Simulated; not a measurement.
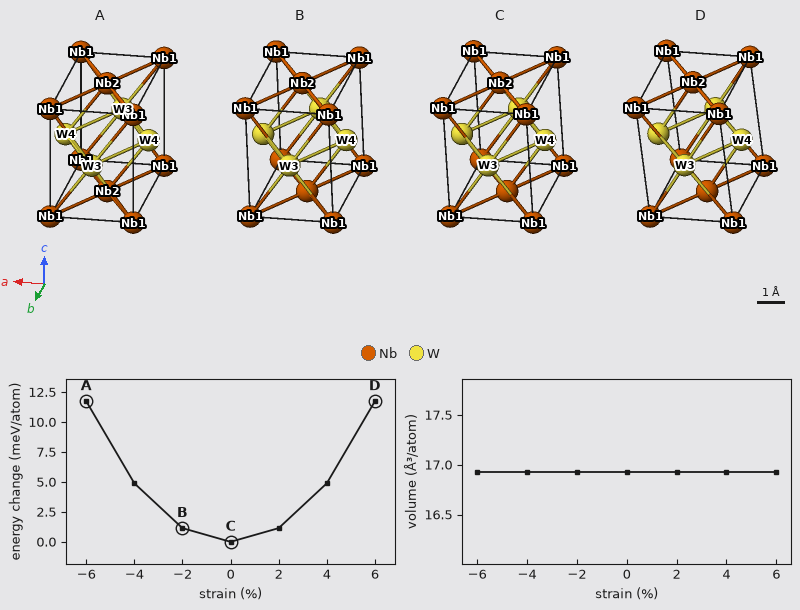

Members of a series of calculations on crystalline NbW (set up in Cmmm), marked on the first curve. Style: ball-and-stick. Shown: the cell of the calculation, from a free direction.

Computed with an electronic-structure code, DFT PBE, scalar-relativistic, plane waves, PAW. Set-up: plane-wave cutoff 420 eV; k-point mesh 14 × 10 × 10; occupations gaussian; smearing width 0.1 eV; no spin polarisation.

Describe the series.

Answer. Shear of c along a, cell held, atoms relaxed. A (strain −6.0 %): energy change 11.7 meV/atom, volume 16.93 Å³ per atom. B (strain −2.0 %): energy change 1.1 meV/atom, volume 16.93 Å³ per atom. C (strain 0.0 %): energy change 0.0 meV/atom, volume 16.93 Å³ per atom. D (strain 6.0 %): energy change 11.7 meV/atom, volume 16.93 Å³ per atom. The rest compares A with D. The drawn cell changes at constant volume: a unchanged at 3.228 Å, b unchanged at 4.561 Å, c unchanged at 4.609 Å, β 93.4° → 86.6°. Among the bonded contacts that change: Nb–W 2.892 → 2.733 Å, Nb–W 2.733 → 2.892 Å.

Time and hardware: 7 of the runs behind this (PBE single point; inputs of 4 atoms) took 30 to 45 s of wall time each (median 45 s), on one thread (processor not recorded). The program was a development build.
